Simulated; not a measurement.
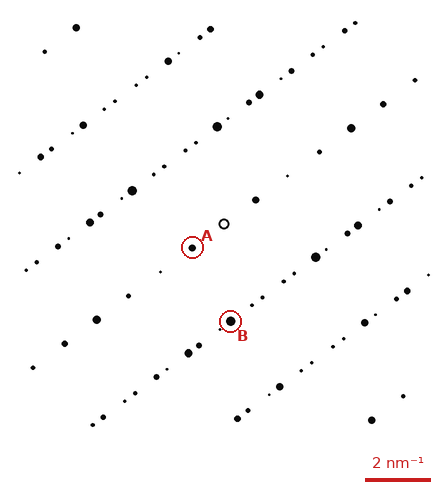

Kinematic zone-axis pattern, calculated for 200 keV electrons with B = 0.5 Å². Two individuals of a reflection twin are superposed (a geometric construction: whether this twin forms is not tested). Crystal: KNdTe₂, space group R-3m (No. 166), a = 4.58 Å, c = 24.44 Å (hexagonal axes), zone axis [100]. Structure: the input geometry of an electronic-structure calculation (not necessarily at equilibrium).

```
Nd Te K
1.0
     4.57830    0.00000    0.00000
    -2.28915    3.96492    0.00000
     0.00000    0.00000   24.43899
Nd Te K
3 6 3
Direct
  0.00000 0.00000 0.00000
  0.66667 0.33333 0.33333
  0.33333 0.66667 0.66667
  0.00000 0.00000 0.26155
  0.66667 0.33333 0.07178
  0.66667 0.33333 0.59488
  0.33333 0.66667 0.40512
  0.33333 0.66667 0.92822
  0.00000 0.00000 0.73845
  0.33333 0.66667 0.16667
  0.00000 0.00000 0.50000
  0.66667 0.33333 0.83333
```

In the first individual spot A is 0 0 -3 and spot B is 0 1 -4.

Find the twin plane.

Answer. (001). The spot positions of the combined pattern are mirror-symmetric about the row through 0 0 3 (d = 8.146 Å), which both individuals share, while a single individual has only symmetry 2 without that mirror line. Friedel's law adds the mirror line at right angles, so a twin on (010) would give the same picture; the more widely spaced plane was used.

Which other reflections coincide?

Answer. Off the common row, 0 3 0 and their kin fall on spots of the second individual; about 24 % of the first individual's visible spots are shared.

Cost: the run behind this (8 atoms in its input) took 4.3 min (wall time) on 2 threads (processor not recorded). The program was a development build.
